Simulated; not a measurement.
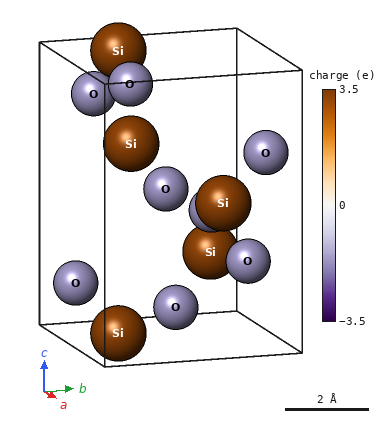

An orthographic spheres-only view of the structure, slightly off an axis. One simulation cell is framed, with atoms on its boundary repeated. The atoms of this SiO₂ cell are coloured by their Bader charge.

Setup: DFT, PAW plane waves, PBEsol; plane waves up to 420 eV, k-mesh 5×5×4, Fermi-Dirac smearing of 0.1 eV, no spin polarisation.

Give the charges by element.

Most positive: Si; most negative: O. Charges: about Si +3.3 e; O -1.6 e.

Provenance: a structure as deposited in the Crystallography Open Database, scaled to 103.7 % of the listed volume; not relaxed. The program was used for an electronic-structure calculation on it.

Run time: the run behind this (12 atoms in its input) needed 3.2 min of wall time on one thread (processor not recorded). The program was a development build.
